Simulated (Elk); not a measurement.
## A series of single points on KI

System: KI (Fm-3m, 2 atoms in the cell).
Method: Kohn-Sham DFT of a periodic cell, LDA, APW+lo converged, no spin polarisation (Elk 11.2.3 (patched build)).

The 7 runs differ only in the geometry, by an even scaling of the cell at fixed fractional positions. The structure derives from an entry of the Crystallography Open Database.

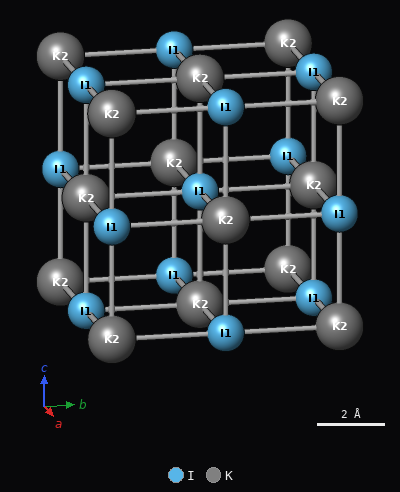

Figure 1. The structure of run 4 (ball-and-stick view of the cell 4 times as large as that of the calculation, set on its symmetry axes, seen slightly off an axis; atoms are numbered from 1 in the order of the input). An atom can appear more than once, as a periodic image.

## Input of run 4
```
tasks
  0

xctype
  3

rgkmax
  10.0

gmaxvr
  20.0

lmaxapw
  10

lmaxo
  8

nrmtscf
  1.5

nxlo
  2

lorbcnd
  .true.

nempty
  8

epspot
  1e-06

epsengy
  1e-05

maxscl
  120

stype
  3

swidth
  0.001837466

tforce
  .true.

sppath
  './'

avec
  0.00000000000 6.67597720992 6.67597720992
  6.67597720992 0.00000000000 6.67597720992
  6.67597720992 6.67597720992 0.00000000000

atoms
  2
  'I.in'
  1
  0.5000000000 0.5000000000 0.5000000000   0.000 0.000 0.000
  'K.in'
  1
  0.0000000000 0.0000000000 0.0000000000   0.000 0.000 0.000

ngridk
  7 7 7
```

Command:
```bash
OMP_NUM_THREADS=2 elk
```

Lattice vectors (Å) and fractional positions of run 4:
```
   0.000000    3.532775    3.532775
   3.532775    0.000000    3.532775
   3.532775    3.532775    0.000000
I   0.500000  0.500000  0.500000
K   0.000000  0.000000  0.000000
```

Run 3 has the same physical settings and fractional positions; its lattice vectors (Å) are:
```
   0.000000    3.509064    3.509064
   3.509064    0.000000    3.509064
   3.509064    3.509064    0.000000
```

## Results, with one run withheld

| run | volume per atom (Å³) | free energy per atom, from the lowest run given (meV) | gap on the mesh (eV) |
| --- | --- | --- | --- |
| 1 | 41.445 | 0.00 | 3.75 |
| 2 | 42.327 | 4.27 | 3.70 |
| 3 | 43.209 | ? | ? |
| 4 | 44.091 | 16.53 | 3.60 |
| 5 | 44.973 | 24.22 | 3.56 |
| 6 | 45.854 | 32.78 | 3.52 |
| 7 | 46.736 | 42.08 | 3.48 |

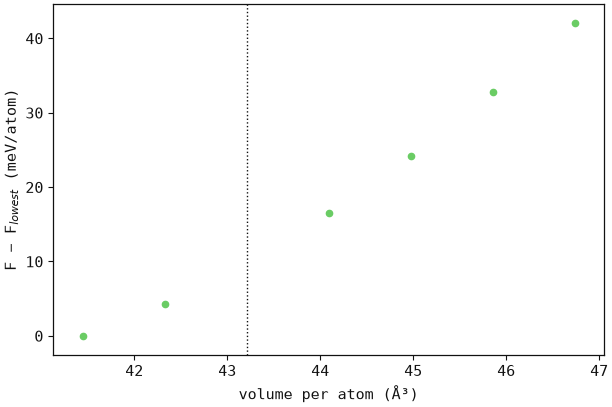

Figure 2. Free energy per atom of the runs given; the dotted line marks run 3.

What should run 3 give?

A cubic polynomial in V^(−2/3) (the Birch–Murnaghan form), fitted to the 6 runs given, misses them by at most 0.01 meV per atom. With x = V^(−2/3) − 0.08003 Å⁻², it reads F = 17.177 − 6858 x + 5.3833e+05 x² + 3.3301e+06 x³ (meV per atom). At run 3 it gives 9.83 meV per atom, and the run itself gives 9.82. The fit has no minimum inside this range. The gap on the mesh goes, without turning, from 3.75 eV in run 1 to 3.48 eV in run 7; run 3 has 3.65 eV. These are gaps of this functional on this mesh, which can miss the band edges; they aren't the measured gap.

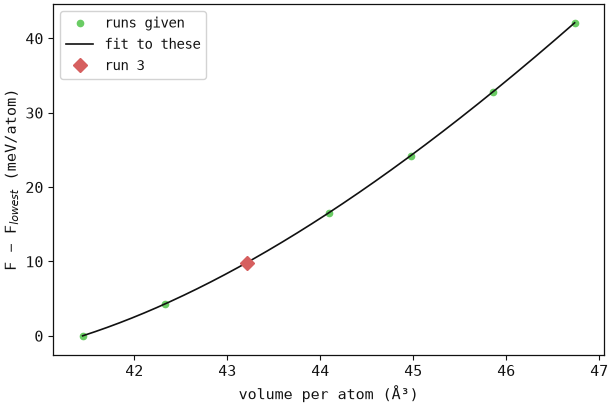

Figure 3. The fit and the withheld run.

## End of the output (run 3)
```
[...]

Charges :
 core                        :    46.00000000
 valence                     :    26.00000000
 interstitial                :    3.447279031
 muffin-tins (core leakage)
  species : 1 (I)
   atom 1                    :    50.97886431     (  0.2038078428E-03)
  species : 2 (K)
   atom 1                    :    17.57385666     ( -0.6269759290E-06)
 total in muffin-tins        :    68.55272097
 total calculated charge     :    71.99979459
 total charge                :    72.00000000
 error                       :   0.2054084641E-03

┌──────────────────────────────┐
│ Self-consistent loop stopped │
└──────────────────────────────┘

Warning : core states of species 1 leak from the muffin-tin :   0.2038078428E-03

Wrote STATE.OUT

Forces :
 species :    1 (I)
  atom :    1
   Hellmann-Feynman          :    -0.00000000    0.00000000    0.00000000
   IBS                       :     0.00000000   -0.00000000   -0.00000000
   total force               :    -0.00000000   -0.00000000    0.00000000
   total magnitude           :     0.00000000
 species :    2 (K)
  atom :    1
   Hellmann-Feynman          :     0.00000000   -0.00000000   -0.00000000
   IBS                       :    -0.00000000    0.00000000    0.00000000
   total force               :     0.00000000    0.00000000   -0.00000000
   total magnitude           :     0.00000000
```

Warnings of the run: core states of species 1 leak from the muffin-tin.

Cost: 7 timed runs behind this (LDA equation of state; inputs of 2 atoms) needed 43 to 57 s of wall time each (median 48 s), on 2 threads of Arm Neoverse V2. The hosts were shared with other jobs, which can slow a run.
